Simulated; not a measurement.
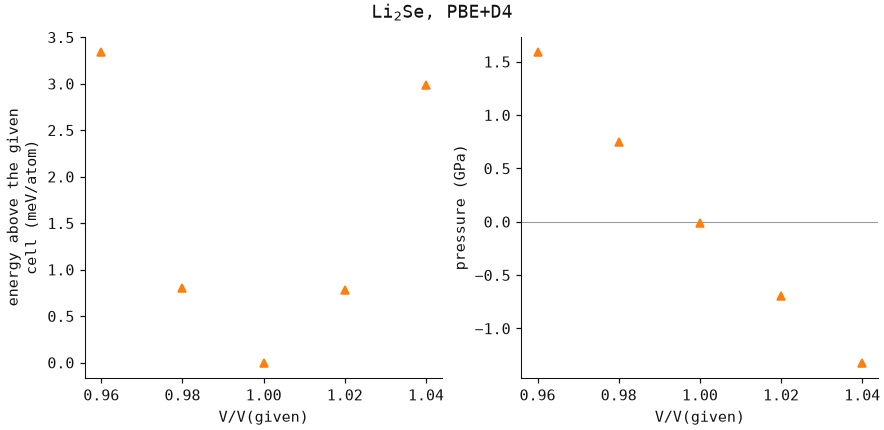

The figure shows the energy above the given cell and pressure against V/V(given) for Li₂Se, space group Fm-3m (No. 225).

Starting cell:
```cif
data_structure
_symmetry_space_group_name_H-M 'P 1'
_symmetry_Int_Tables_number 1
_cell_length_a 4.1979
_cell_length_b 4.1979
_cell_length_c 4.1979
_cell_angle_alpha 60.000
_cell_angle_beta 60.000
_cell_angle_gamma 60.000
_cell_volume 52.31
loop_
_atom_site_label
_atom_site_type_symbol
_atom_site_fract_x
_atom_site_fract_y
_atom_site_fract_z
_atom_site_occupancy
Li1 Li 0.25000 0.25000 0.25000 1
Li2 Li 0.75000 0.75000 0.75000 1
Se1 Se 0.00000 0.00000 0.00000 1
```

Computed with an electronic-structure code: plane-wave density functional theory, PAW datasets, Gaussian smearing 0.05 eV: equation of state, the given zero-pressure cell scaled in volume with shape and atoms relaxed (as far as symmetry leaves them free). Level: PBE with D4, no spin polarisation. The state reached is without moments.

- exact exchange fraction: 0
- fraction rule: fixed
- exchange screening: 0 1/Å
- wave cutoff: 420 eV
- k mesh: 8×8×8

V(given) is 17.44 Å³/atom.

Where is the energy above the given cell lowest, and are there other minima?

Answer. The lowest computed point is at V/V(given) 1.00 (0.00 meV/atom), and no other minimum shows among the points.

How does the pressure vary with V/V(given)?

Answer. It falls from 1.59 GPa at V/V(given) 0.96 to −1.32 GPa at 1.04, and changes sign near 1.00.

The computed values:

```
V/V(given)  energy above the given cell (meV/atom)  pressure (GPa)
      0.96                                    3.34            1.59
      0.98                                    0.80            0.75
      1.00                                    0.00           -0.01
      1.02                                    0.78           -0.70
      1.04                                    2.99           -1.32
```

Time and hardware: 5 of the runs behind this (inputs of 3 atoms) took 0.6 to 0.63 s of wall time each (median 0.61 s), on 4 threads of Arm Neoverse V1. Launch command: `dft run input.yaml --threads 4 --pin off --max-ram 8192MiB --backend cpu --events-out ev --progress --plain --runs-dir out`. The hosts were shared with other jobs. The program was a development build.
